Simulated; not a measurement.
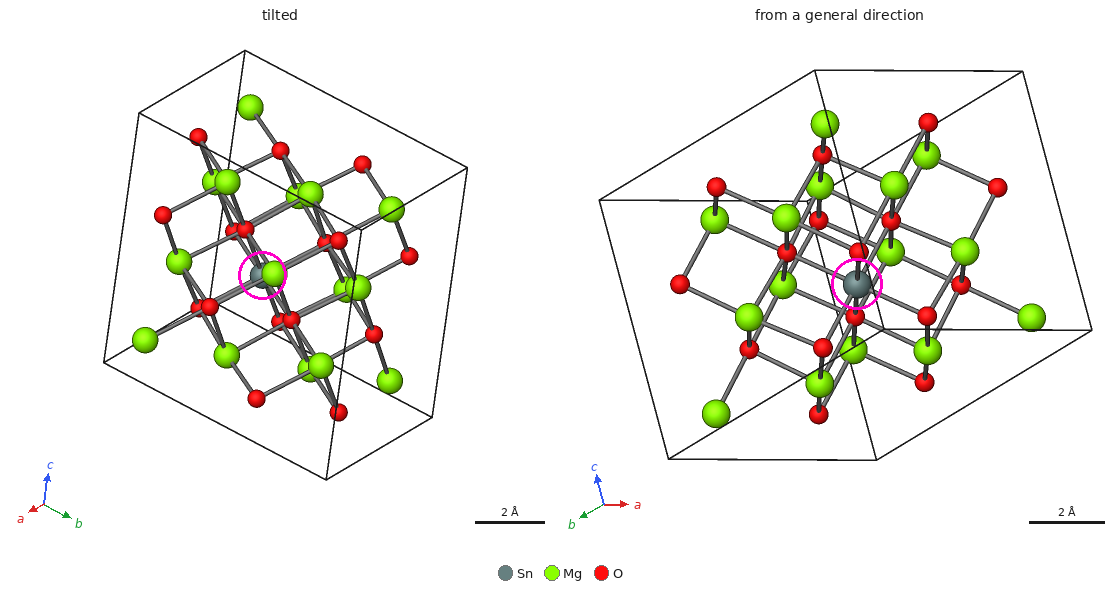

The crystal in a ball-and-stick representation, seen slightly off an axis and from a general direction. The lines enclose the supercell; boundary atoms appear with their images. The host is MgO, in a cell of 32 sites, and the cell carries a charge of +2. A ring marks the defect's site.

Question: Where does the cell differ from the host, and how?

Answer: Tin on a magnesium site (a substitutional impurity). It is bonded to six O in an octahedral arrangement at about 2.1 Å.

The atoms were relaxed in the host's cell with DFT PBE, scalar-relativistic, plane waves, PAW.

The PBE relaxation behind this (32 atoms in its input) needed 21 s of wall time on 4 threads of Arm Neoverse V1, with a peak memory of 0.79 GiB. The machine was shared, so the time is rough. The program was a development build.
